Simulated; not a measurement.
LiPb

Space group R-3m.

The calculation's input:

```
crystal:
  lattice:
    - [2.4935, 1.4396228962, 2.0626666667]
    - [-2.4935, 1.4396228962, 2.0626666667]
    - [0.0, -2.8792457924, 2.0626666667]
  atoms:
    - { symbol: Li, position: [0.5, 0.5, 0.5] }
    - { symbol: Pb, position: [0.0, 0.0, 0.0] }
basis:
  ecutwfc: 420
  fft_grid_basis: typed
kpoints:
  mp_grid: { grid: [9, 9, 9] }
hamiltonian:
  xc: pbe
  pseudopotentials: { kind: paw }
scf:
  occupations: { method: gaussian, width: 0.05 }
output:
  forces: true
  stress: true
  eigenvalues: true
  bader: true
  write_density: true
  volumetric_format: npy
  elf: true
```

Launched as:

```sh
dft run input.yaml --threads 1 --pin off --max-ram 2560MiB --backend cpu --events-out ev --progress --plain --runs-dir out
```

The picture shows the conventional cell (a = 4.99 Å, b = 4.99 Å, c = 6.19 Å, α = 90.00°, β = 90.00°, γ = 120.00°).

All numbers below come from an electronic-structure code, DFT PBE, scalar-relativistic, plane waves, PAW.

Q: Predict the deformation density (crystal less neutral atoms): where will charge gather?

A: Li–Pb (3.06 Å): Δρ is +0.005 e/Å³ at the midpoint.
- Pb–Pb (3.54 Å): Δρ is +0.013 e/Å³ at the midpoint.
- Over the whole cell, outside the masked cores, the largest gain, 0.013 e/Å³, lies 1.8 Å from a lead nucleus, and the largest loss lies at the edge of the masked core of Pb.
- The rearranged charge, half the integral of |Δρ|, is about 0.07 e an atom.

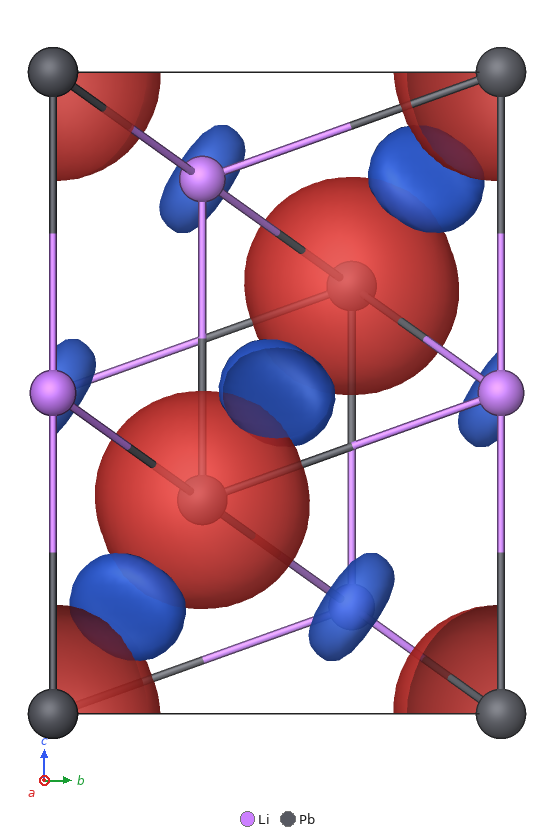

Computed deformation density: blue surfaces at +0.01 and red ones at −0.01 e/Å³, in the conventional cell seen along the a axis (the regions close to the nuclei are left out).

Cores are masked to 0.8 Å (Li) and 0.9 Å (Pb).

In a PAW calculation such maps are meaningful between the atoms, not at the nuclei.

Time and hardware: the run behind this (2 atoms in its input) needed 22 s of wall time on one thread of Arm Neoverse N1, with a peak memory of 0.33 GiB. The host was shared, so the time is rough. The program was a development build.
